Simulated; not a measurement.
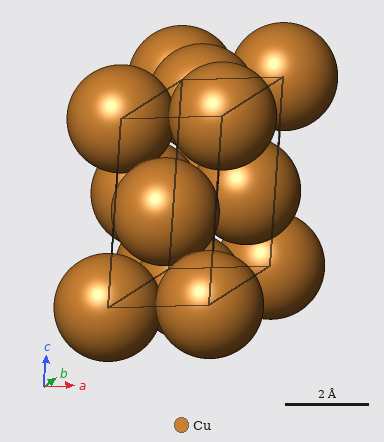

We look at a space-filling model of the crystal from a general direction. The frame is the unit cell; atoms at its boundary are shown with their periodic copies. Cell: a = 2.551 Å, b = 4.593 Å, c = 4.593 Å, α = 72.17°, β = 85.92°, γ = 85.92°.

Notes on the structure:

- The element is copper.
- Strictly the space group is R-3m (No. 166, within 0.01 Å). It is a distorted form of a face-centred cubic structure, space group Fm-3m (No. 225) within 0.45 Å: face-centred cubic (Cu type).
- The cell holds four atoms.
- Each Cu has twelve Cu in a distorted cuboctahedral arrangement at about 2.5 to 2.7 Å.

Origin of the cell: a structure based on an entry of the Crystallography Open Database. It was relaxed with DFT PBE, scalar-relativistic, plane waves, PAW under a constraint or pressure on the cell, so some stress remains.

At this level of theory the cell isn't at rest (stretched, at -7 GPa), so its distances can differ from those at equilibrium, the more so the softer the solid.

Time and hardware: the PBE cell relaxation behind this (4 atoms in its input) needed 41 s of wall time on 4 threads of Intel Xeon 6975P-C (Granite Rapids), with a peak memory of 0.96 GiB. The host was shared, and the program was a development build.
